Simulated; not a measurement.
Consider AlCr$_{2}$C.

```xyz
8
Lattice="2.8405 0.0000 0.0000 -1.4202 2.4599 0.0000 0.0000 0.0000 12.7034" Properties=species:S:1:pos:R:3 pbc="T T T"
Al    1.4202    0.8200    3.1759
Al    0.0000    1.6399    9.5276
Cr    0.0000    1.6399    5.2813
Cr    1.4202    0.8200   11.6330
Cr    1.4202    0.8200    7.4221
Cr    0.0000    1.6399    1.0704
C     0.0000    0.0000    6.3517
C     0.0000    0.0000    0.0000
```

Space group P6₃/mmc; a structure taken from a database or generated by program, which may or may not match a known phase; computed without spin polarisation.

Level of theory: DFT PBE, scalar-relativistic, plane waves, PAW.

Question: What will maps of the valence pseudo-density and electron localisation function show?

Answer: Cr–C (1.96 Å): the density is about 0.77 e/Å³ at the midpoint; the ELF peaks at about 0.75 in the valence shell of C, 0.6 Å from its nucleus, and is about 0.30 at the midpoint.
Al–Cr (2.67 Å): ρ at the midpoint is about 0.26 e/Å³; the ELF peaks at about 0.65 between the atoms.

Question: Does the calculation give a band gap?

Answer: It is gapless in this calculation (a metal or semimetal).

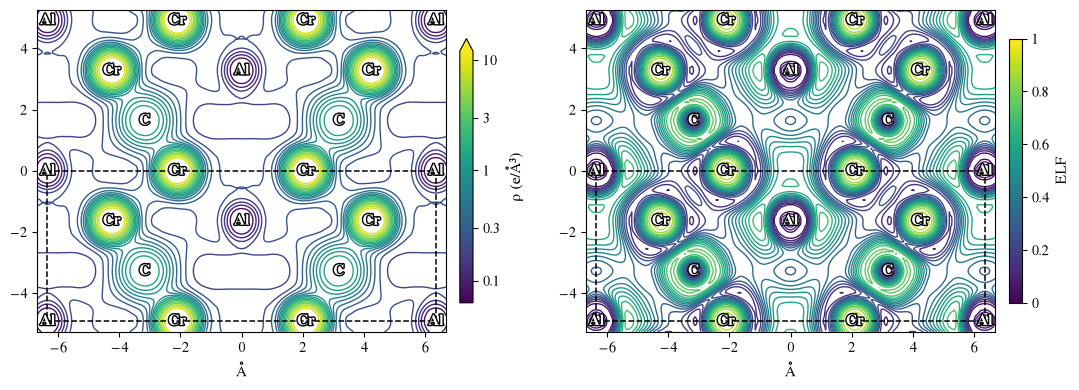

Computed valence pseudo-density and electron localisation function on the (110) plane of the conventional cell, in this order. 

Time and hardware: the PBE cell relaxation behind this (8 atoms in its input) took 5.4 min of wall time on one thread of Intel Xeon at 2.5 GHz (Skylake/Cascade Lake), with a peak memory of 0.63 GiB. Command: `dft run input.yaml --threads 1 --pin off --max-ram 2560MiB --backend cpu --events-out ev --progress --plain --runs-dir out`. The host was shared with other jobs. The program was a development build.
